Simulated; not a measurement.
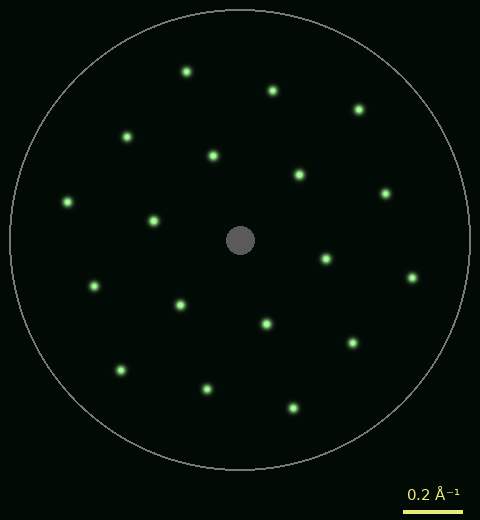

Simulated LEED pattern at 140 eV and normal incidence, from the upper face of a slab model. Spot positions follow from the surface net; brightness is a rough single-scattering estimate from the outer layers, good only for telling present from absent.

Question: Find the real-space surface cell from the pattern.

Answer: The spots form a hexagonal reciprocal net with shortest vectors 0.302 and 0.302 Å⁻¹ at 60.0°. The primitive real-space mesh has edges 3.82 and 3.82 Å at 60.0° (or its supplement) and area 12.7 Å².

The slab has composition Si (7 atoms a cell, 9.5 Å thick). Structure: the end point of a relaxation in a fixed cell under constraints with DFT PBEsol, scalar-relativistic, plane waves, PAW.

```xyz
7
Lattice="3.8249 0.0000 0.0000 -1.9124 3.3125 0.0000 0.0000 0.0000 26.1211" Properties=species:S:1:pos:R:3 pbc="T T T"
Si    1.9124    1.1042    8.5000
Si    0.0000    2.2083    9.2968
Si    0.0000    2.2083   11.6622
Si    1.9124    1.1042   12.4502
Si    1.9124    1.1042   14.8287
Si    0.0000    2.2083   15.6393
Si    0.0000    2.2083   18.0031
```

Cost: the PBEsol relaxation behind this (7 atoms in its input) took 85 s of wall time on one thread (processor not recorded). The command was `dft run input.yaml --threads 1 --pin off --max-ram 3072MiB --backend cpu --events-out ev --progress --plain --runs-dir out`. The program was a development build.
